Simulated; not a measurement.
ZrO₂

```
CELL_PARAMETERS angstrom
4.86765 0.00000 0.00000
0.00000 4.86765 0.00000
0.00000 0.00000 3.25703
ATOMIC_POSITIONS crystal
Zr 0.00000 0.00000 0.00000
Zr 0.50000 0.50000 0.50000
O 0.73782 0.34934 0.00000
O 0.23782 0.15066 0.50000
O 0.76218 0.84934 0.50000
O 0.26218 0.65066 0.00000
```

Space group Pnnm; a cell that goes back to a database of computed crystals (as listed there, or changed since), not necessarily the ambient phase; not relaxed (largest force 0.6 eV/Å); computed pressure about −5 GPa in this cell.

All numbers below come from DFT r2SCAN, scalar-relativistic, plane waves, PAW.

Predict the valence pseudo-density and electron localisation function between the atoms.

Answer. Zr–O (2.13 Å): the density is about 0.62 e/Å³ at the midpoint; the ELF peaks at about 0.85 in the valence shell of O, 0.6 Å from its nucleus, and drops to about 0.20 between the two atoms; no localised pair shows between them.

Metal or insulator at this level of theory?

Answer. It is gapped, with a Kohn–Sham gap of 4.1 eV at the computed k-points, an upper bound to the gap of this method.

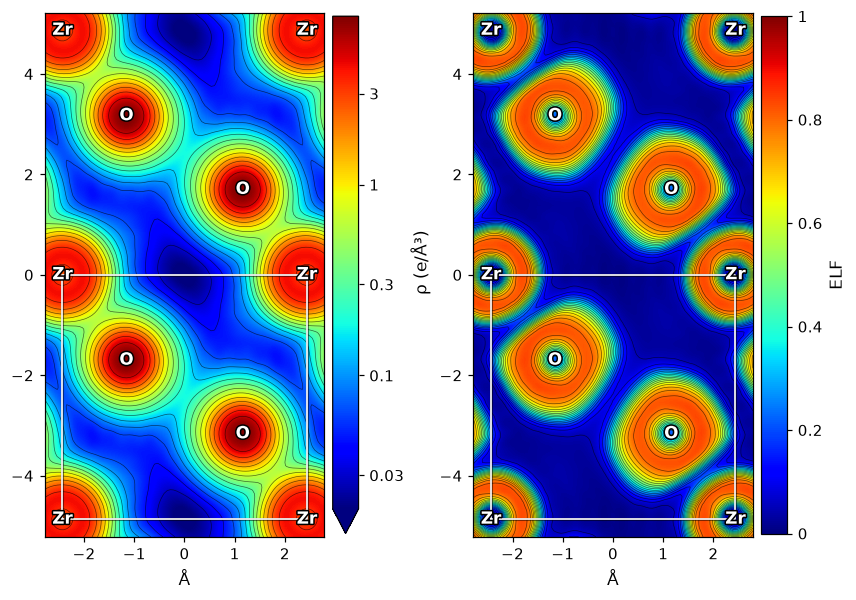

Computed valence pseudo-density and electron localisation function on the (001) plane of the conventional cell, in this order. 

In a PAW calculation such maps are meaningful between the atoms, not at the nuclei.

A run of the r2SCAN single point behind this (6 atoms in its input) took 11 s of wall time on 2 threads of AMD EPYC 7R32 (Zen 2), with a peak memory of 0.65 GiB. Launch command: `dft run input.yaml --threads 2 --pin off --max-ram 5120MiB --backend cpu --events-out ev --progress --plain --runs-dir out`. The host was shared with other jobs. The program was a development build.
